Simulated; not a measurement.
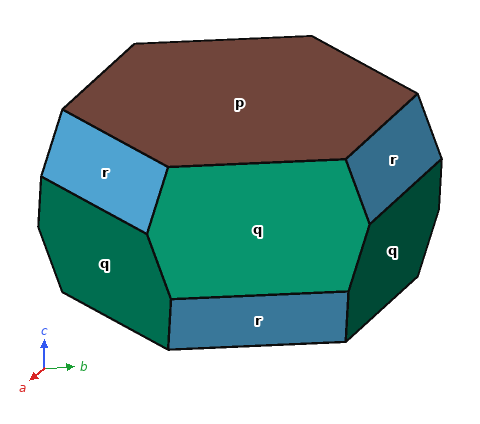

BFDH (Bravais–Friedel–Donnay–Harker) growth shape, computed from the cell and space group alone: each face lies at a distance from the centre proportional to 1/d(hkl), with d taken for the first order that the space group does not extinguish. It ignores bonding, solvent and kinetics. Faces of one form share a colour. Cell of C: space group R-3m (No. 166), a = 2.459 Å, b = 2.459 Å, c = 10.763 Å, α = 90.00°, β = 90.00°, γ = 120.00°. Source: coordinates from a relaxation with DFT PBEsol, scalar-relativistic, plane waves, PAW. Forms under 0.4 % of the area are left out.

Which form is which colour?

brown (p): {003} (d = 3.59 Å, 41 % of the area); teal (q): {101} (d = 2.09 Å, 40 % of the area); blue (r): {012} (d = 1.98 Å, 19 % of the area).

Time and hardware: the PBEsol cell relaxation behind this (2 atoms in its input) needed 43 s on one thread of Intel Xeon Platinum 8375C (Ice Lake). The host was shared with other jobs. The program was a development build.
